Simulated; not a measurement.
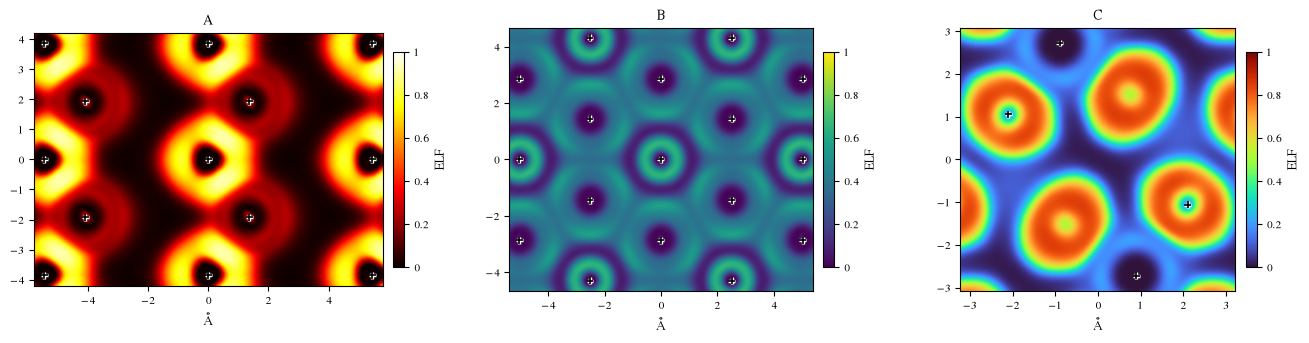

The electron localisation function of 3 systems, each on a plane through atoms (crosses mark nuclei in the plane).

Computed with DFT r2SCAN, scalar-relativistic, plane waves, PAW.

System 1: TiGe2, the (001) plane of the conventional cell. Space group Fddd; computed without spin polarisation.

```yaml
crystal:
  lattice:
    - [5.03236, 0.00000, 0.00000]
    - [0.00000, 0.00000, -8.61811]
    - [0.00000, 8.75305, 0.00000]
  atoms:
    - { symbol: Ti, position: [0.25000, 0.75000, 0.25000] }
    - { symbol: Ti, position: [0.75000, 0.75000, 0.75000] }
    - { symbol: Ti, position: [0.75000, 0.25000, 0.25000] }
    - { symbol: Ti, position: [0.25000, 0.25000, 0.75000] }
    - { symbol: Ti, position: [0.00000, 0.50000, 0.00000] }
    - { symbol: Ti, position: [0.50000, 0.50000, 0.50000] }
    - { symbol: Ti, position: [0.50000, 0.00000, 0.00000] }
    - { symbol: Ti, position: [0.00000, 0.00000, 0.50000] }
    - { symbol: Ge, position: [0.75000, 0.58210, 0.25000] }
    - { symbol: Ge, position: [0.25000, 0.58210, 0.75000] }
    - { symbol: Ge, position: [0.25000, 0.08210, 0.25000] }
    - { symbol: Ge, position: [0.75000, 0.08210, 0.75000] }
    - { symbol: Ge, position: [0.75000, 0.91790, 0.25000] }
    - { symbol: Ge, position: [0.25000, 0.91790, 0.75000] }
    - { symbol: Ge, position: [0.25000, 0.41790, 0.25000] }
    - { symbol: Ge, position: [0.75000, 0.41790, 0.75000] }
    - { symbol: Ge, position: [0.50000, 0.66790, 0.00000] }
    - { symbol: Ge, position: [0.00000, 0.66790, 0.50000] }
    - { symbol: Ge, position: [0.00000, 0.16790, 0.00000] }
    - { symbol: Ge, position: [0.50000, 0.16790, 0.50000] }
    - { symbol: Ge, position: [0.00000, 0.83210, 0.00000] }
    - { symbol: Ge, position: [0.50000, 0.83210, 0.50000] }
    - { symbol: Ge, position: [0.50000, 0.33210, 0.00000] }
    - { symbol: Ge, position: [0.00000, 0.33210, 0.50000] }
```

System 2: GaP, the (011) plane of the conventional cell. Space group F-43m.

System 3: SnO2, the (111) plane of the conventional cell. Space group P4₂/mnm; a cell that goes back to a database of computed crystals (as listed there, or changed since), not necessarily the ambient phase.

### Match each panel to its system.

Panel A is system 2, GaP: the plane holds P and Ga. Ga–P (2.36 Å): the ELF peaks at about 0.90 in the valence shell of P, 0.9 Å from its nucleus, and is about 0.80 at the midpoint. Panel B is system 1, TiGe2: the plane holds Ti and Ge. Ti–Ge (2.86 Å): the ELF is about 0.40 at the midpoint. Panel C is system 3, SnO2: the plane holds Sn and O. Sn–O (2.06 Å): the ELF peaks at about 0.80 in the valence shell of O, 0.6 Å from its nucleus, and is about 0.25 at the midpoint; no shared electron pair shows on this line.

Time and hardware: 3 timed runs behind this (r2SCAN cell relaxation; inputs of 2 to 6 atoms) took 9.9 s to 11 min of wall time each, on 1 to 2 threads of Arm Neoverse V1 or Intel Xeon at 2.7 GHz. Launch command of the longest: `dft run input.yaml --threads 1 --pin off --max-ram 2560MiB --backend cpu --events-out ev --progress --plain --runs-dir out`. The hosts were shared with other jobs. The program was a development build.
